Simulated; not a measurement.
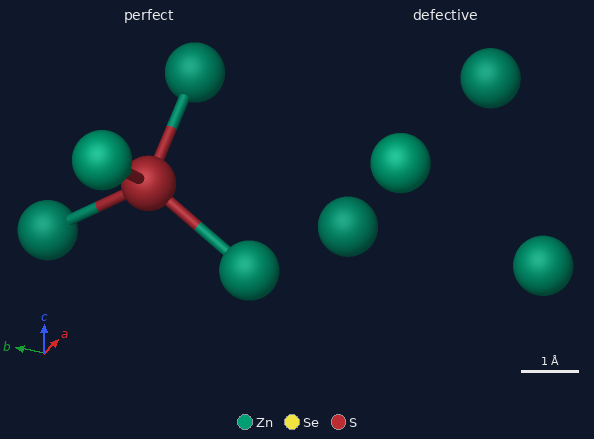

Left: perfect Zn2SeS. Right: the same region with one point defect, after relaxing the atoms in a supercell of 16 sites. A ball-and-stick model of the atoms within 3.8 Å of one point, seen from a free direction.

The calculation used an electronic-structure code, DFT PBE, scalar-relativistic, plane waves, PAW. Set-up: plane-wave cutoff 420 eV; k-point mesh 1 × 1 × 1; occupations gaussian; smearing width 0.01 eV; no spin polarisation. The cell is small and the k-mesh coarse, so the numbers are rough. The axes drawn are those of the host's conventional cell.

What kind of defect was made?

Answer. A sulfur atom is taken out (a vacancy).

The charge state of the cell is 0.

How does the lattice respond?

Answer. Around the empty S site the host had 4 Zn at 2.38 Å; after relaxation the nearest atoms are 4 Zn at 2.28 Å. Of the host's atoms, a zinc atom moves furthest from its site, by 0.10 Å. Relaxing the atoms from the host's sites lowers the energy by 0.08 eV. At a tolerance of 0.02 Å the relaxed supercell has space group I-4m2.

Wall time of the runs, where recorded: PBE single point (16 atoms), 1 s; PBE relaxation (15 atoms), 2.9 s. They ran on 4 threads of Intel Xeon Platinum 8488C (Sapphire Rapids). The times give a sense of scale, and aren't a controlled comparison. The machines were shared, and the program was a development build.
